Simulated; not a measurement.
Input

```
crystal:
  lattice:
    - [0.0, 4.16705, 4.16705]
    - [4.16705, 0.0, 4.16705]
    - [4.16705, 4.16705, 0.0]
  atoms:
    - { symbol: Mg, position: [0.75, 0.75, 0.75] }
    - { symbol: Mg, position: [0.5, 0.5, 0.5] }
    - { symbol: Cr, position: [0.125, 0.125, 0.125], spin: 3.0 }
    - { symbol: Cr, position: [0.625, 0.125, 0.125], spin: 3.0 }
    - { symbol: Cr, position: [0.125, 0.125, 0.625], spin: 3.0 }
    - { symbol: Cr, position: [0.125, 0.625, 0.125], spin: 3.0 }
    - { symbol: O, position: [0.8865, 0.8865, 0.8865] }
    - { symbol: O, position: [0.9095, 0.3635, 0.3635] }
    - { symbol: O, position: [0.8865, 0.8865, 0.3405] }
    - { symbol: O, position: [0.3635, 0.9095, 0.3635] }
    - { symbol: O, position: [0.3405, 0.8865, 0.8865] }
    - { symbol: O, position: [0.3635, 0.3635, 0.3635] }
    - { symbol: O, position: [0.8865, 0.3405, 0.8865] }
    - { symbol: O, position: [0.3635, 0.3635, 0.9095] }
magnetization:
  spin_polarized: true
hamiltonian:
  xc: lda
  pseudopotentials: { kind: paw }
  hubbard: { sites: [{ species: Cr, l: d, u_eff: 3.7 }] }
basis:
  ecutwfc: 420
kpoints:
  mp_grid: { grid: [3, 3, 3] }
scf:
  occupations: { method: fermi_dirac, width: 0.03 }
  lower_state_search: "off"
output:
  forces: true
  stress: true
  write_density: true
  write_potential: true
  elf: true
  volumetric_format: npy
```

Command:

```sh
dft run input.yaml --threads 4 --pin off --max-ram 9216MiB --backend cpu --events-out ev --progress --plain --runs-dir out
```

Below, planes, directions and counts refer to the conventional cell (a = 8.33 Å, b = 8.33 Å, c = 8.33 Å, α = 90.00°, β = 90.00°, γ = 90.00°).

Space group Fd-3m; computed pressure about −4 GPa in this cell; Hubbard U of 3.7 eV on Cr d only; spin-polarised.

Theory: DFT, LDA+U, PAW, plane waves, scalar-relativistic.

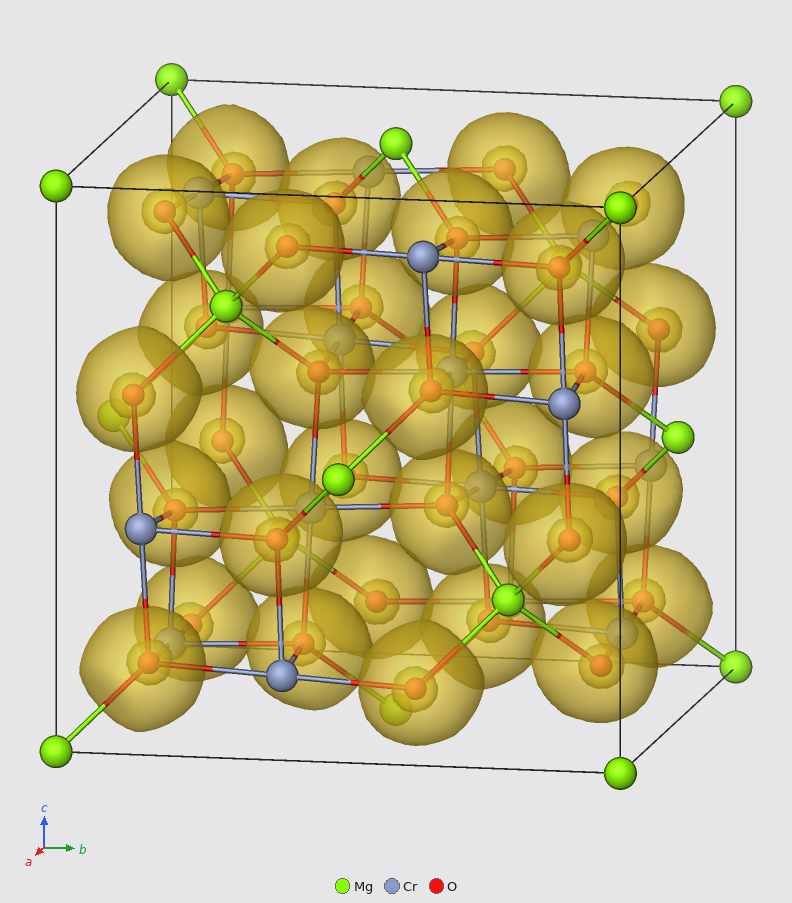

MgCr2O4. Isosurface of the electron localisation function at 0.65 (yellow), seen slightly off an axis. Only the valence region is drawn (cores and ρ < 0.01 e/Å³ removed). Sticks mark near contacts.

Core electrons are frozen (PAW), and the valence fields are smoothed inside the atomic spheres.

Describe the localisation domains.

Answer. At this value the surface marks out 32 regions wrapped around O (the valence shell of each), counted in one cell of 56 atoms. Regions shared between cells count once. Along the contacts the grid gives the following. Mg–O (1.97 Å): the ELF peaks at about 0.85 in the valence shell of O, 0.7 Å from its nucleus, and is about 0.35 at the midpoint; a closed-shell, largely ionic contact. Cr–O (1.99 Å): the ELF peaks at about 0.85 in the valence shell of O, 0.6 Å from its nucleus, and is about 0.20 at the midpoint (no shared electron pair shows on this line).

Does the calculation make it a metal, or give it a gap?

Answer. It is gapped, with a Kohn–Sham gap of 3.0 eV on the k-point mesh, an upper bound to the gap of this method.

Cost: the run behind this (14 atoms in its input) took 4.1 s of wall time on 4 threads of Arm Neoverse V2. The host was shared, so the time is rough. The program was a development build.
